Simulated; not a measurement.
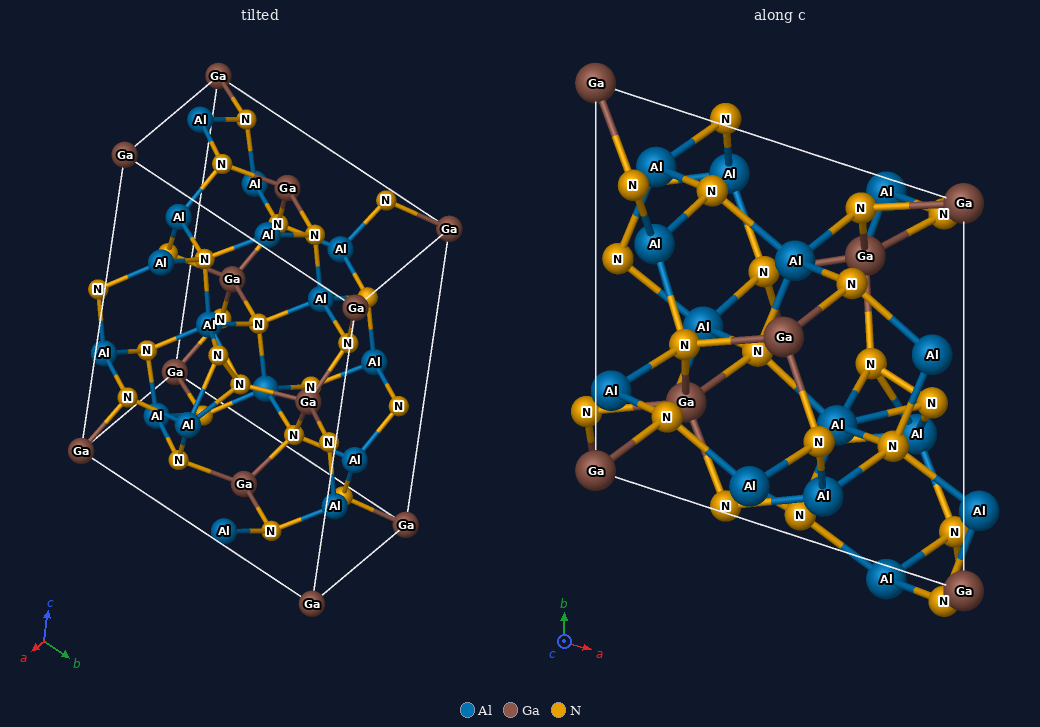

Crystal structure, ball-and-stick style, seen slightly off an axis and along the c axis. The edges of the simulation cell are marked. Cell: a = 7.454 Å, b = 7.459 Å, c = 8.097 Å, α = 115.35°, β = 115.33°, γ = 94.05°.

Describe the arrangement of the atoms.

- Chemical formula Al$_{12}$Ga$_{4}$N$_{17}$.
- The space group is P1: only translations remain.
- Content of the cell: 12 Al, 4 Ga, 17 N (Z = 1).
- Each Ga has four N in a distorted tetrahedral arrangement at about 1.9 to 2.0 Å.
- The bonds build a three-dimensional framework.

Provenance: a structure listed in the Materials Project, repeated into a supercell with a point defect put in. The atoms were relaxed in a fixed cell with the program, DFT PBE, scalar-relativistic, plane waves, PAW.

The PBE relaxation behind this (33 atoms in its input) took 7.9 min on 4 threads of Intel Xeon at 2.5 GHz (Skylake/Cascade Lake), with a peak memory of 1.2 GiB. The host was shared, and the program was a development build.
